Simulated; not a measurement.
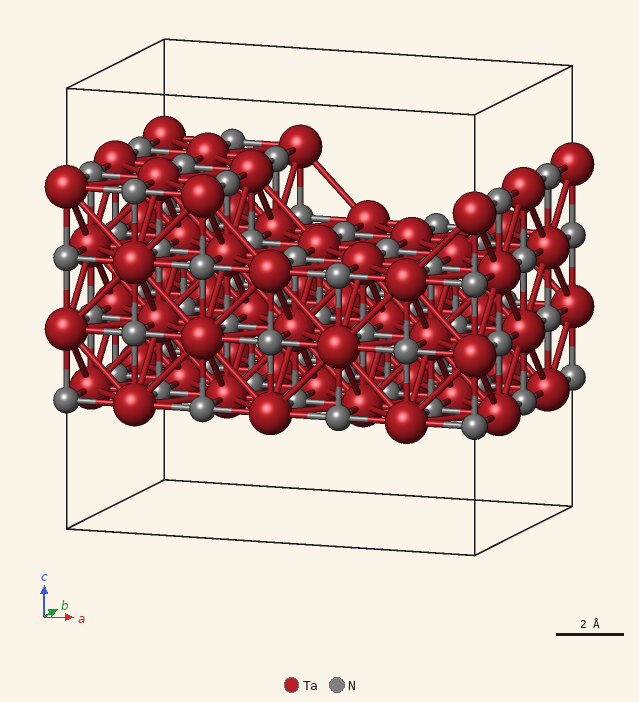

Fig. 1: The input geometry (ball-and-stick view of the 1 × 2 repeat of the cell, with the vacuum cut short, seen slightly off an axis). An atom can appear more than once, as a periodic image.

Run report: TaN, geometry relaxation (part 1 of 4)

System: TaN (slab, 42 atoms in the cell).
Method: DFT PBEsol, scalar-relativistic, plane waves, PAW, no spin polarisation.

The structure derives from an entry of the Crystallography Open Database. The input holds or restrains some coordinates. It belongs to a series of runs on one base structure; here: stripe over 1.5 of 3 cells, two steps.

Input file:
```yaml
crystal:
  lattice:
    - [13.1270682281, 0.0, 0.0]
    - [0.0, 4.3756894094, 0.0]
    - [0.0, 0.0, 18.5635341141]
  atoms:
    - { symbol: Ta, position: [0.1666666667, 0.0, 0.0808035793] }
    - { symbol: "N", position: [0.0, 0.0, 0.0808035793] }
    - { symbol: Ta, position: [0.1666666667, 0.5, 0.1986607012] }
    - { symbol: "N", position: [0.0, 0.5, 0.1986607012] }
    - { symbol: Ta, position: [0.0, 0.0, 0.1986607012] }
    - { symbol: "N", position: [0.1666666667, 0.0, 0.1986607012] }
    - { symbol: Ta, position: [0.0, 0.5, 0.0808035793] }
    - { symbol: "N", position: [0.1666666667, 0.5, 0.0808035793] }
    - { symbol: Ta, position: [0.5, 0.0, 0.0808035793] }
    - { symbol: "N", position: [0.3333333333, 0.0, 0.0808035793] }
    - { symbol: Ta, position: [0.5, 0.5, 0.1986607012] }
    - { symbol: "N", position: [0.3333333333, 0.5, 0.1986607012] }
    - { symbol: Ta, position: [0.3333333333, 0.0, 0.1986607012] }
    - { symbol: "N", position: [0.5, 0.0, 0.1986607012] }
    - { symbol: Ta, position: [0.3333333333, 0.5, 0.0808035793] }
    - { symbol: "N", position: [0.5, 0.5, 0.0808035793] }
    - { symbol: Ta, position: [0.8333333333, 0.0, 0.0808035793] }
    - { symbol: "N", position: [0.6666666667, 0.0, 0.0808035793] }
    - { symbol: Ta, position: [0.8333333333, 0.5, 0.1986607012] }
    - { symbol: "N", position: [0.6666666667, 0.5, 0.1986607012] }
    - { symbol: Ta, position: [0.6666666667, 0.0, 0.1986607012] }
    - { symbol: "N", position: [0.8333333333, 0.0, 0.1986607012] }
    - { symbol: Ta, position: [0.6666666667, 0.5, 0.0808035793] }
    - { symbol: "N", position: [0.8333333333, 0.5, 0.0808035793] }
    - { symbol: Ta, position: [0.1666666667, 0.0, 0.3165178232] }
    - { symbol: "N", position: [0.0, 0.0, 0.3165178232] }
    - { symbol: Ta, position: [0.0, 0.5, 0.3165178232] }
    - { symbol: "N", position: [0.1666666667, 0.5, 0.3165178232] }
    - { symbol: Ta, position: [0.5, 0.0, 0.3165178232] }
    - { symbol: "N", position: [0.3333333333, 0.0, 0.3165178232] }
    - { symbol: Ta, position: [0.3333333333, 0.5, 0.3165178232] }
    - { symbol: "N", position: [0.5, 0.5, 0.3165178232] }
    - { symbol: Ta, position: [0.8333333333, 0.0, 0.3165178232] }
    - { symbol: "N", position: [0.6666666667, 0.0, 0.3165178232] }
    - { symbol: Ta, position: [0.6666666667, 0.5, 0.3165178232] }
    - { symbol: "N", position: [0.8333333333, 0.5, 0.3165178232] }
    - { symbol: Ta, position: [0.1666666667, 0.5, 0.4343749452] }
    - { symbol: "N", position: [0.0, 0.5, 0.4343749452] }
    - { symbol: Ta, position: [0.0, 0.0, 0.4343749452] }
    - { symbol: "N", position: [0.1666666667, 0.0, 0.4343749452] }
    - { symbol: "N", position: [0.3333333333, 0.5, 0.4343749452] }
    - { symbol: Ta, position: [0.3333333333, 0.0, 0.4343749452] }
basis:
  ecutwfc: 420
kpoints:
  mp_grid: { grid: [3, 8, 1] }
hamiltonian:
  xc: pbesol
scf:
  occupations: { method: gaussian, width: 0.1 }
output:
  forces: true
  eigenvalues: true
  write_density: true
  write_potential: true
  elf: true
  volumetric_format: npy
relax:
  adjacent_minimum: "off"
  f_tol: 0.02
  max_steps: 45
  constraints: [{ sites: [0, 1, 6, 7, 8, 9, 14, 15, 16, 17, 22, 23] }]
efield:
  axis: 3
  dipole_correction: true
  ramp_width: 0.04
```

Machine: 4 threads of Intel Xeon (Granite Rapids), 32 GiB of memory available, shared host.

Command:
```bash
dft run input.yaml --threads 4 --pin off --max-ram 11264MiB --backend cpu --events-out ev --progress --plain --runs-dir out
```

The program's output:
```
Engine: dft, x86_64-unknown-linux-gnu
Pseudopotentials: kind: paw
Pseudopotential: Ta, paw, valence charge 13, recommended cutoff 420 eV (normal), Ta.paw
Pseudopotential: N, paw, valence charge 5, recommended cutoff 420 eV (normal), N.paw
Functional definition: PBEsol
  exchange = pbesol_x
  correlation = pbesol_c
Crystal: 42 atoms, lattice volume = 1066.289 Å³
Basis set: ecut = 420 eV, 20751 PW (Γ), exchange–correlation on 180×60×250 points (8 copies of the dense FFT grid, shifted against one another)
Bands: 231, of which v1, the nominal top of the filled ones, is band 189 counted from 1 (188 counted from 0)
Symmetry: 4 space group operations
Space group: Pmm2 (ITA 25), of the structure as read, at distance tolerance 1.0e-4 Å
k-points: 10 of 24
Non-local potential: Ta, projectors of the file, l = 0: 3, l = 1: 2, l = 2: 2, l = 3: 1
Non-local potential: N, projectors of the file, l = 0: 2, l = 1: 2, l = 2: 1
PAW form: soft (Blöchl's): semilocal exchange-correlation on the pseudo side does not see the compensation charge
PAW frozen core: Ta, regenerated for the run's functional, and the local potential with it (the file was generated under x = pbe(κ = 0.804, μ = 0.2195149727645171), c = pbe(β = 0.06672455060314922))
PAW frozen core: N, regenerated for the run's functional, and the local potential with it (the file was generated under x = pbe(κ = 0.804, μ = 0.2195149727645171), c = pbe(β = 0.06672455060314922))
PAW one-centre angular grid: Ta, 590 points (default); XC on 64 Gauss nodes
PAW one-centre angular grid: N, 110 points (default); XC on 64 Gauss nodes
Initial density: superposition of atomic densities (neutral atoms: chi_scale 0, normalization atom), corrected by the library's trained network
Initial wavefunctions: pseudopotential atomic-orbital guess
Functional: x = pbesol(κ = 0.804, μ = 0.12345679012345678), c = pbesol(β = 0.046)
SCF iter   1: F=—  HF=-213913.325998 eV  |F-HF|=—  |Δ(HF+E_count)|=         —  Δρ=1.27e-2  dr2=4.17e0  ethr=1.77e-3  p=0.024 e·Å  D=4.09e-3 V/Å  ΔV_dip=-0.08 eV  dr2_dipole=8.53e-1  V_vac-E_F(+/−)=3.72/3.79 eV  ⟨swp⟩=9.2  Hψ=12047  notcnv=0
efield: sawtooth ramp at fractional position 0.7376 (placed from the atoms, in the widest stretch of the axis that holds none; the zero of the levels goes with the place), width 0.0400; the density the first Hamiltonian is built on has a dipole p = 0.024 e·Å; the dipole correction subtracts the counter field D = 4.09e-3 V/Å, which shifts the + side's vacuum level by -0.08 eV against the − side's; the planar-averaged density in the ramp window peaks in size at 3.9e-5 e/Å³
preconditioner: auto → LDOS  [metal: Δε(μ)=0.011 eV  Ē_g=8.689 eV  σ=0.100 eV  W_gap=0.06  n_scr=230 (ndim 8)  ℏωp=16.5 eV  f_vac=0.489  D(μ)=25.11/eV (n_scr^D=178)  β→1.0]
SCF iter   2: F=—  HF=-213912.934524 eV  |F-HF|=—  |Δ(HF+E_count)|=   3.91e-1  Δρ=7.75e-3  dr2=5.53e-1  ethr=1.10e-3  p=-0.008 e·Å  D=-1.36e-3 V/Å  ΔV_dip=0.03 eV  dr2_dipole=8.25e-4  V_vac-E_F(+/−)=3.77/3.75 eV  ⟨swp⟩=2.5  Hψ=3786  notcnv=0  defer=295
SCF iter   3: F=—  HF=-213912.828953 eV  |F-HF|=—  |Δ(HF+E_count)|=   1.06e-1  Δρ=2.08e-3  dr2=5.70e-2  ethr=1.46e-4  p=0.001 e·Å  D=2.09e-4 V/Å  ΔV_dip=-0.00 eV  dr2_dipole=3.04e-3  V_vac-E_F(+/−)=3.76/3.76 eV  ⟨swp⟩=2.8  Hψ=3287  notcnv=0  defer=295
SCF iter   4: F=—  HF=-213912.819229 eV  |F-HF|=—  |Δ(HF+E_count)|=   9.72e-3  Δρ=3.91e-4  dr2=2.80e-3  ethr=1.51e-5  p=-0.001 e·Å  D=-1.16e-4 V/Å  ΔV_dip=0.00 eV  dr2_dipole=1.25e-5  V_vac-E_F(+/−)=3.76/3.75 eV  ⟨swp⟩=2.8  Hψ=3950  notcnv=0  defer=295
SCF iter   5: F=—  HF=-213912.820244 eV  |F-HF|=—  |Δ(HF+E_count)|=   1.01e-3  Δρ=1.18e-4  dr2=3.30e-4  ethr=7.40e-7  p=0.000 e·Å  D=3.08e-5 V/Å  ΔV_dip=-0.00 eV  dr2_dipole=6.33e-6  V_vac-E_F(+/−)=3.75/3.76 eV  ⟨swp⟩=2.2  Hψ=3226  notcnv=0  defer=295
SCF iter   6: F=—  HF=-213912.820284 eV  |F-HF|=—  |Δ(HF+E_count)|=   4.10e-5  Δρ=6.31e-5  dr2=1.01e-4  ethr=8.74e-8  p=0.001 e·Å  D=1.87e-4 V/Å  ΔV_dip=-0.00 eV  dr2_dipole=9.76e-7  V_vac-E_F(+/−)=3.76/3.76 eV  ⟨swp⟩=2.9  Hψ=3328  notcnv=0  defer=295
SCF iter   7: F=-213912.820277 eV  HF=-213912.820281 eV  |F-HF|=3.67e-6  |Δ(HF+E_count)|=   3.66e-6  Δρ=1.85e-5  dr2=7.19e-6  ethr=2.65e-9  p=0.001 e·Å  D=2.40e-4 V/Å  ΔV_dip=-0.00 eV  dr2_dipole=3.63e-8  V_vac-E_F(+/−)=3.76/3.76 eV  ⟨swp⟩=27.1  Hψ=27757  notcnv=0
WARN: efield: at this solve's end the planar-averaged density reaches 4.65e-5 e/Å³ inside the ramp window [0.6837, 0.8315] (bound 1e-5 e/Å³); the window's nearer edge stands 4.63 Å from this solve's nearest atom along the axis. Its work functions, free energy, forces, stress, dipole, levels and responses can be off, and this figure does not tell by how much. A short vacuum, a low `basis.ecutwfc` or `basis.ecutrho_ratio` and negative occupations (`scf.occupations.method`) can put density there. See the manual's quickstart, § The vacuum guard
SCF 1 converged in 7 iterations: F = -213912.820277 eV  dr2 = 7.19e-6
  greatest PAW one-centre occupation: 1.000 electrons in one spin orbital (limit 2), on the Ta atom at site 24 (counted from 0), in its partial waves of l = 0
relax step   1: F+E_penalty+E_count = -213912.82027712 eV  Δ(F+E_penalty+E_count) = +0.000e0 eV  max|allowed force component| = 3.151e0 eV/Å  Δτ_max = 0.0000 Å  (7 SCF iters, dr2 threshold 1.00e-5 eV, accepted)
Initial density: handed on by an earlier stage of this run
Initial wavefunctions: those handed on with the density
iter 1 solved again at ethr=3.46e-4 eV; its pass at ethr=3.10e-3 eV (dr2=1.31e0 eV) is discarded
SCF iter   1: F=—  HF=-213914.639655 eV  |F-HF|=—  |Δ(HF+E_count)|=         —  Δρ=7.34e-3  dr2=1.52e0  ethr=3.46e-4  p=0.001 e·Å  D=2.41e-4 V/Å  ΔV_dip=-0.00 eV  dr2_dipole=2.45e-1  V_vac-E_F(+/−)=3.80/3.81 eV  ⟨swp⟩=2.2  Hψ=8342  notcnv=0  defer=303
efield: sawtooth ramp at fractional position 0.7376 (handed on by an earlier solve), width 0.0400; the density the first Hamiltonian is built on has a dipole p = 0.001 e·Å; the dipole correction subtracts the counter field D = 2.41e-4 V/Å, which shifts the + side's vacuum level by -0.00 eV against the − side's; the planar-averaged density in the ramp window peaks in size at 4.7e-5 e/Å³
eigensolver tolerance schedule calibrated: the retry pair's looser diagonalisation under-reported the residual by θ = 0.14 (0.15/decade); ethr = c·dr2/N_el runs at the constant in force after the calibration composes with the one it found (an armed cap, an earlier calibration), c = 4.6e-2
preconditioner: auto → LDOS  [metal: Δε(μ)=0.006 eV  Ē_g=8.911 eV  σ=0.100 eV  W_gap=0.03  n_scr=230 (ndim 8)  ℏωp=16.5 eV  f_vac=0.493  D(μ)=25.29/eV (n_scr^D=178)  β→1.0]
SCF iter   2: F=—  HF=-213914.526647 eV  |F-HF|=—  |Δ(HF+E_count)|=   1.13e-1  Δρ=3.50e-3  dr2=1.93e-1  ethr=1.86e-4  p=0.046 e·Å  D=7.73e-3 V/Å  ΔV_dip=-0.14 eV  dr2_dipole=1.23e-9  V_vac-E_F(+/−)=3.66/3.80 eV  ⟨swp⟩=3.3  Hψ=3973  notcnv=0  defer=303
SCF iter   3: F=—  HF=-213914.486069 eV  |F-HF|=—  |Δ(HF+E_count)|=   4.06e-2  Δρ=1.10e-3  dr2=3.88e-2  ethr=2.37e-5  p=0.040 e·Å  D=6.86e-3 V/Å  ΔV_dip=-0.13 eV  dr2_dipole=2.44e-3  V_vac-E_F(+/−)=3.68/3.81 eV  ⟨swp⟩=3.0  Hψ=5014  notcnv=0  defer=303
SCF iter   4: F=—  HF=-213914.482574 eV  |F-HF|=—  |Δ(HF+E_count)|=   3.49e-3  Δρ=3.33e-4  dr2=4.21e-3  ethr=4.75e-6  p=0.049 e·Å  D=8.24e-3 V/Å  ΔV_dip=-0.15 eV  dr2_dipole=3.90e-4  V_vac-E_F(+/−)=3.66/3.81 eV  ⟨swp⟩=2.4  Hψ=3850  notcnv=0  defer=303
SCF iter   5: F=—  HF=-213914.482369 eV  |F-HF|=—  |Δ(HF+E_count)|=   2.05e-4  Δρ=8.84e-5  dr2=2.56e-4  ethr=5.15e-7  p=0.054 e·Å  D=9.15e-3 V/Å  ΔV_dip=-0.17 eV  dr2_dipole=1.18e-6  V_vac-E_F(+/−)=3.65/3.82 eV  ⟨swp⟩=3.0  Hψ=3542  notcnv=0  defer=303
SCF iter   6: F=-213914.482367 eV  HF=-213914.482387 eV  |F-HF|=2.06e-5  |Δ(HF+E_count)|=   1.81e-5  Δρ=3.34e-5  dr2=3.65e-5  ethr=1.22e-8  p=0.056 e·Å  D=9.57e-3 V/Å  ΔV_dip=-0.18 eV  dr2_dipole=4.17e-6  V_vac-E_F(+/−)=3.64/3.82 eV  ⟨swp⟩=28.2  Hψ=30747  notcnv=0
WARN: efield: at this solve's end the planar-averaged density reaches 4.98e-5 e/Å³ inside the ramp window [0.6837, 0.8315] (bound 1e-5 e/Å³); the window's nearer edge stands 4.57 Å from this solve's nearest atom along the axis. Its work functions, free energy, forces, stress, dipole, levels and responses can be off, and this figure does not tell by how much. A short vacuum, a low `basis.ecutwfc` or `basis.ecutrho_ratio` and negative occupations (`scf.occupations.method`) can put density there. See the manual's quickstart, § The vacuum guard
SCF 2 converged in 6 iterations: F = -213914.482367 eV  dr2 = 3.65e-5
[... from here on the iterations of each SCF are left out, up to the last one ...]
relax step   2: F+E_penalty+E_count = -213914.48236652 eV  Δ(F+E_penalty+E_count) = -1.662e0 eV  max|allowed force component| = 1.201e0 eV/Å  Δτ_max = 0.1920 Å  (6 SCF iters, dr2 threshold 1.00e-4 eV, accepted)
[... from here on the SCF iterations and repeated set-up lines of each step are left out, up to the last step ...]
SCF 3 converged in 6 iterations: F = -213915.017323 eV  dr2 = 6.88e-5
relax step   3: F+E_penalty+E_count = -213915.01732335 eV  Δ(F+E_penalty+E_count) = -5.350e-1 eV  max|allowed force component| = 8.886e-1 eV/Å  Δτ_max = 0.1026 Å  (6 SCF iters, dr2 threshold 9.02e-5 eV, accepted)
SCF 4 converged in 6 iterations: F = -213915.120230 eV  dr2 = 3.65e-5
relax step   4: F+E_penalty+E_count = -213915.12023017 eV  Δ(F+E_penalty+E_count) = -1.029e-1 eV  max|allowed force component| = 1.117e0 eV/Å  Δτ_max = 0.2000 Å  (6 SCF iters, dr2 threshold 1.00e-4 eV, accepted)
SCF 5 converged in 5 iterations: F = -213915.277653 eV  dr2 = 3.92e-5
relax step   5: F+E_penalty+E_count = -213915.27765349 eV  Δ(F+E_penalty+E_count) = -1.574e-1 eV  max|allowed force component| = 2.071e-1 eV/Å  Δτ_max = 0.0949 Å  (5 SCF iters, dr2 threshold 1.00e-4 eV, accepted)
SCF 6 converged in 6 iterations: F = -213915.292837 eV  dr2 = 5.36e-7
relax step   6: F+E_penalty+E_count = -213915.29283654 eV  Δ(F+E_penalty+E_count) = -1.518e-2 eV  max|allowed force component| = 1.472e-1 eV/Å  Δτ_max = 0.0153 Å  (6 SCF iters, dr2 threshold 2.68e-6 eV, accepted)
SCF 7 converged in 6 iterations: F = -213915.301620 eV  dr2 = 1.00e-6
relax step   7: F+E_penalty+E_count = -213915.30161953 eV  Δ(F+E_penalty+E_count) = -8.783e-3 eV  max|allowed force component| = 5.180e-2 eV/Å  Δτ_max = 0.0209 Å  (6 SCF iters, dr2 threshold 1.35e-6 eV, accepted)
SCF 8 converged in 7 iterations: F = -213915.302553 eV  dr2 = 3.07e-8
relax step   8: F+E_penalty+E_count = -213915.30255305 eV  Δ(F+E_penalty+E_count) = -9.335e-4 eV  max|allowed force component| = 5.861e-2 eV/Å  Δτ_max = 0.0092 Å  (7 SCF iters, accepted)
SCF 9 converged in 6 iterations: F = -213915.303066 eV  dr2 = 1.06e-7
relax step   9: F+E_penalty+E_count = -213915.30306560 eV  Δ(F+E_penalty+E_count) = -5.125e-4 eV  max|allowed force component| = 1.758e-2 eV/Å  Δτ_max = 0.0053 Å  (6 SCF iters, dr2 threshold 4.25e-7 eV, accepted)
iter 1 solved again at ethr=6.41e-11 eV; its pass at ethr=3.10e-3 eV (dr2=2.42e-7 eV) is discarded
SCF iter   1: F=—  HF=-213915.301454 eV  |F-HF|=—  |Δ(HF+E_count)|=         —  Δρ=5.15e-6  dr2=2.34e-7  ethr=6.41e-11  p=0.063 e·Å  D=1.08e-2 V/Å  ΔV_dip=-0.20 eV  dr2_dipole=7.24e-9  V_vac-E_F(+/−)=3.60/3.80 eV  ⟨swp⟩=2.4  Hψ=6465  notcnv=0
efield: sawtooth ramp at fractional position 0.7376 (handed on by an earlier solve), width 0.0400; the density the first Hamiltonian is built on has a dipole p = 0.063 e·Å; the dipole correction subtracts the counter field D = 1.08e-2 V/Å, which shifts the + side's vacuum level by -0.20 eV against the − side's; the planar-averaged density in the ramp window peaks in size at 5.2e-5 e/Å³
preconditioner: auto → LDOS  [metal: Δε(μ)=0.013 eV  Ē_g=8.914 eV  σ=0.100 eV  W_gap=0.07  n_scr=230 (ndim 8)  ℏωp=16.5 eV  f_vac=0.496  D(μ)=23.00/eV (n_scr^D=144)  β→1.0]
SCF iter   2: F=—  HF=-213915.303066 eV  |F-HF|=—  |Δ(HF+E_count)|=   1.61e-3  Δρ=5.63e-6  dr2=2.24e-7  ethr=6.19e-11  p=0.063 e·Å  D=1.08e-2 V/Å  ΔV_dip=-0.20 eV  dr2_dipole=1.08e-9  V_vac-E_F(+/−)=3.60/3.80 eV  ⟨swp⟩=3.4  Hψ=4992  notcnv=0
SCF iter   3: F=-213915.303066 eV  HF=-213915.303066 eV  |F-HF|=1.02e-8  |Δ(HF+E_count)|=   1.36e-8  Δρ=2.33e-6  dr2=3.53e-8  ethr=2.65e-11  p=0.063 e·Å  D=1.08e-2 V/Å  ΔV_dip=-0.20 eV  dr2_dipole=1.22e-10  V_vac-E_F(+/−)=3.60/3.80 eV  ⟨swp⟩=10.5  Hψ=18397  notcnv=0
WARN: efield: at this solve's end the planar-averaged density reaches 5.17e-5 e/Å³ inside the ramp window [0.6837, 0.8315] (bound 1e-5 e/Å³); the window's nearer edge stands 4.34 Å from this solve's nearest atom along the axis. Its work functions, free energy, forces, stress, dipole, levels and responses can be off, and this figure does not tell by how much. A short vacuum, a low `basis.ecutwfc` or `basis.ecutrho_ratio` and negative occupations (`scf.occupations.method`) can put density there. See the manual's quickstart, § The vacuum guard
SCF 10 converged in 3 iterations: F = -213915.303066 eV  dr2 = 3.53e-8
relax step  10: F+E_penalty+E_count = -213915.30306566 eV  Δ(F+E_penalty+E_count) = -5.864e-8 eV  max|allowed force component| = 1.761e-2 eV/Å  Δτ_max = 0.0000 Å  (3 SCF iters, accepted)
```

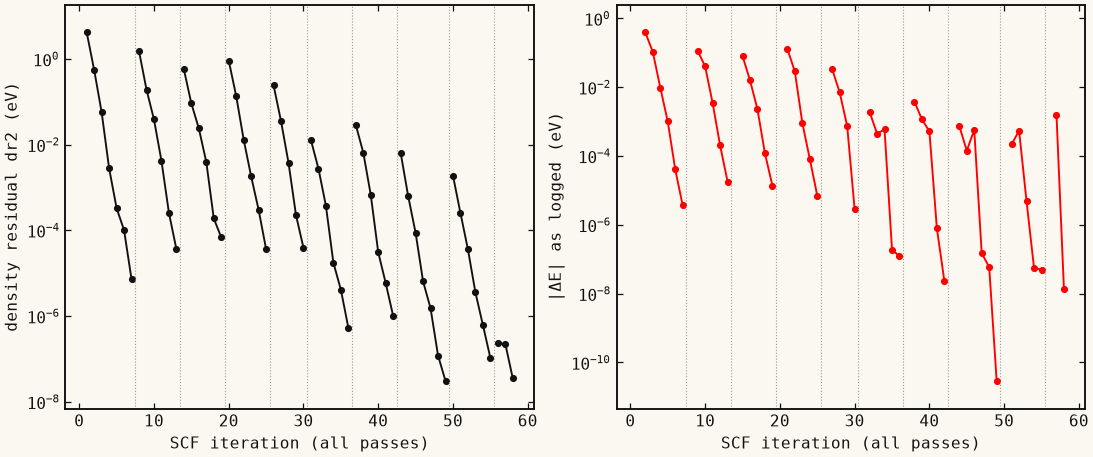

Fig. 2: Convergence of the self-consistent field: density residual dr2 and size of the energy change against the SCF iteration. The dotted lines part the SCF passes of the relaxation: geometry steps, rejected trials and re-solves on a re-selected basis. The 10 passes take 3 to 7 iterations each, 58 in all.

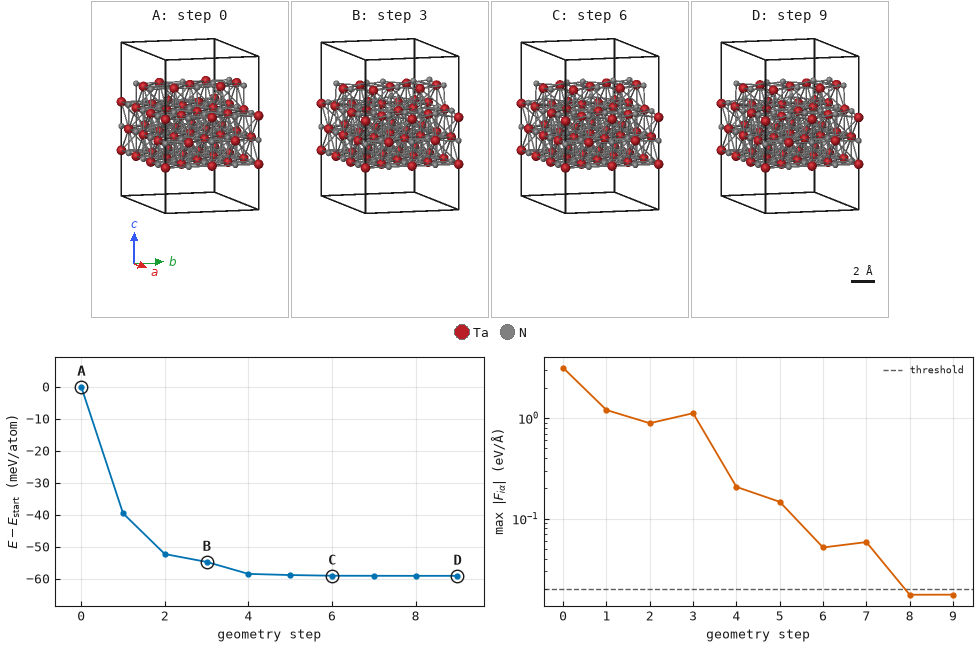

Fig. 3: Frames of the restrained relaxation (ball-and-stick view of the 1 × 2 repeat of the cell, with the vacuum cut short (origin shifted), seen slightly off an axis) above the curves, on which the letters mark them (the first geometry is step 0 here and step 1 in the log).
